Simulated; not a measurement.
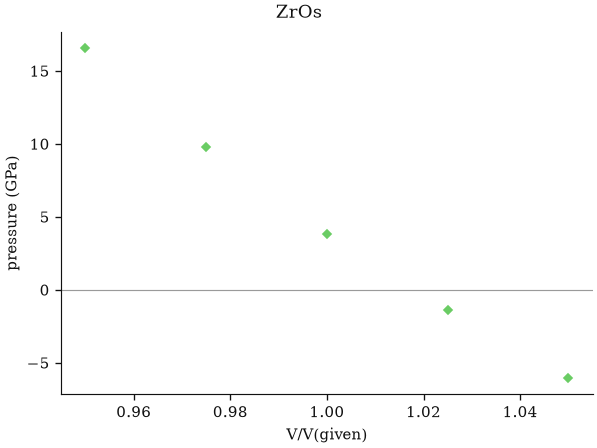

Computed with an electronic-structure code: periodic Kohn-Sham DFT of a crystal at fixed atoms, scaled to the stated factor times the given cell; pressure positive in compression. Level: PBE.

- method: frozen-core PAW
- relativity: scalar
- k mesh: 13×13×13
- occupations: Fermi–Dirac
- smearing width: 0.03 eV
- wave cutoff: 420 eV
- PAW set: soft_2

Cell as given: a = 3.263 Å, b = 3.263 Å, c = 3.263 Å, α = 90.00°, β = 90.00°, γ = 90.00°; 2 atoms.

Caption: Pressure against V/V(given) for ZrOs, space group Pm-3m (No. 221).

V(given) is 17.37 Å³/atom.

The pressure falls from 16.5 GPa at V/V(given) 0.950 to −6.0 GPa at 1.050, and changes sign near 1.018. The volume at zero pressure from a fit of the pressures is 17.7 Å³/atom. The bulk modulus from that fit is 208 GPa.

Caveats: no spin-orbit coupling on heavy atoms.

Run times: 5 timed runs behind this (inputs of 2 atoms) needed 2.8 to 12 s of wall time each (median 3 s), on one thread of Intel Xeon 6975P-C (Granite Rapids). The hosts were shared, so the times are rough. The program was a development build.
